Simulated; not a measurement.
Cu3Au

Input

```
crystal:
  lattice:
    - [3.74, 0.0, 0.0]
    - [0.0, 3.74, 0.0]
    - [0.0, 0.0, 3.74]
  atoms:
    - { symbol: Cu, position: [0.0, 0.5, 0.5] }
    - { symbol: Cu, position: [0.5, 0.0, 0.5] }
    - { symbol: Cu, position: [0.5, 0.5, 0.0] }
    - { symbol: Au, position: [0.0, 0.0, 0.0] }
basis:
  ecutwfc: 420
kpoints:
  mp_grid: { grid: [12, 12, 12] }
hamiltonian:
  xc: pbesol
scf:
  occupations: { method: gaussian, width: 0.1 }
output:
  forces: true
  stress: true
  eigenvalues: true
  write_density: true
  write_potential: true
  elf: true
  volumetric_format: npy
relax:
  adjacent_minimum: "off"
  f_tol: 0.005
  max_steps: 80
  cell: { stress_tol: 0.05 }
```

Run with:

```sh
dft run input.yaml --threads 1 --pin off --max-ram 2560MiB --backend cpu --events-out ev --progress --plain --runs-dir out
```

Below, planes, directions and counts refer to the conventional cell (a = 3.71 Å, b = 3.71 Å, c = 3.71 Å, α = 90.00°, β = 90.00°, γ = 90.00°).

The fields are those of the relaxed geometry.

Space group Pm-3m; computed without spin polarisation.

Level of theory: DFT PBEsol, scalar-relativistic, plane waves, PAW.

### What can the converged valence pseudo-density and electron localisation function tell about the bonding?

Cu–Au (2.63 Å): the density is about 0.36 e/Å³ at the midpoint; the ELF is about 0.25 at the midpoint: no localised pair shows between them.

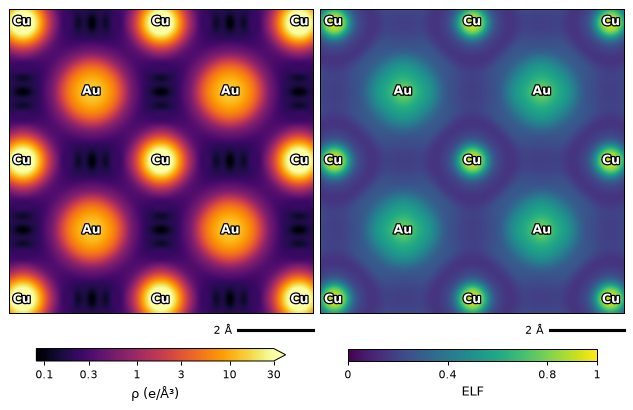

Computed valence pseudo-density and electron localisation function on the (100) plane of the conventional cell, in this order. 

In a PAW calculation such maps are meaningful between the atoms, not at the nuclei.

Cost: a run of the PBEsol cell relaxation behind this (4 atoms in its input) took 30 s (wall time) on one thread of AMD EPYC 9R14 (Zen 4). The host was shared, and the program was a development build.
